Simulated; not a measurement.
```cif
data_structure
_symmetry_space_group_name_H-M 'P 1'
_symmetry_Int_Tables_number 1
_cell_length_a 7.6697
_cell_length_b 7.6697
_cell_length_c 7.7754
_cell_angle_alpha 60.449
_cell_angle_beta 60.449
_cell_angle_gamma 60.000
_cell_volume 325.60
loop_
_atom_site_label
_atom_site_type_symbol
_atom_site_fract_x
_atom_site_fract_y
_atom_site_fract_z
_atom_site_occupancy
F1 F 0.87320 0.87245 0.88675 1
F2 F 0.36947 0.87258 0.88668 1
F3 F 0.87324 0.36887 0.88673 1
F4 F 0.36599 0.36556 0.90413 1
F5 F 0.12964 0.12891 0.11008 1
F6 F 0.63323 0.12909 0.10994 1
F7 F 0.12966 0.63267 0.11005 1
F8 F 0.63657 0.63603 0.09261 1
Gd1 Gd 0.74046 0.73994 0.27492 1
Gd2 Gd 0.24658 0.73990 0.27490 1
Gd3 Gd 0.74045 0.24603 0.27494 1
Gd4 Gd 0.24260 0.24206 0.27456 1
Gd5 Gd 0.26225 0.26166 0.72181 1
Gd6 Gd 0.75616 0.26163 0.72179 1
Gd7 Gd 0.26227 0.75556 0.72178 1
Gd8 Gd 0.76006 0.75952 0.72215 1
O1 O 0.62758 0.62696 0.63358 1
O2 O 0.11373 0.62705 0.63344 1
O3 O 0.62762 0.11314 0.63356 1
O4 O 0.12260 0.12207 0.63452 1
O5 O 0.37514 0.37451 0.36323 1
O6 O 0.88896 0.37461 0.36314 1
O7 O 0.37517 0.88841 0.36320 1
O8 O 0.88002 0.87953 0.36220 1
O9 O 0.50121 0.50085 0.49836 1
```

Spin-polarised.

Theory: DFT PBEsol, scalar-relativistic, plane waves, PAW.

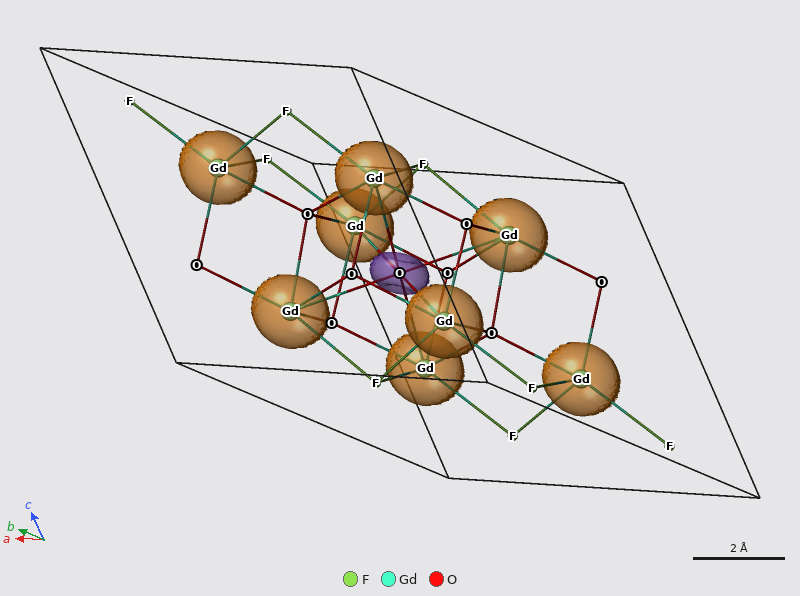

Gd8O9F8 (cell with a defect). Isosurfaces of the spin density at +0.4 (orange) and −0.4 e/Å³ (purple), seen at an oblique angle. Sticks mark near contacts.

The density is the valence pseudo-density of a PAW calculation; it isn't the true density close to the nuclei.

Which atoms carry the moments, and with what signs?

Answer. The spin density sits on Gd: +6.8 μB (×8) in one cell of 25 atoms, with smaller moments on other sites: O (up to −0.98 μB): parallel moments on the main sites in this solution. The cell of the calculation (25 atoms) carries 54.0 μB of net spin moment.

Run time: the PBEsol relaxation behind this (25 atoms in its input) took 53 s on 8 threads of Arm Neoverse V2, with a peak memory of 2.4 GiB. Launch command: `dft run input.yaml --threads 8 --pin off --max-ram 14336MiB --backend cpu --events-out ev --progress --plain --runs-dir out`. The host was shared, and the program was a development build.
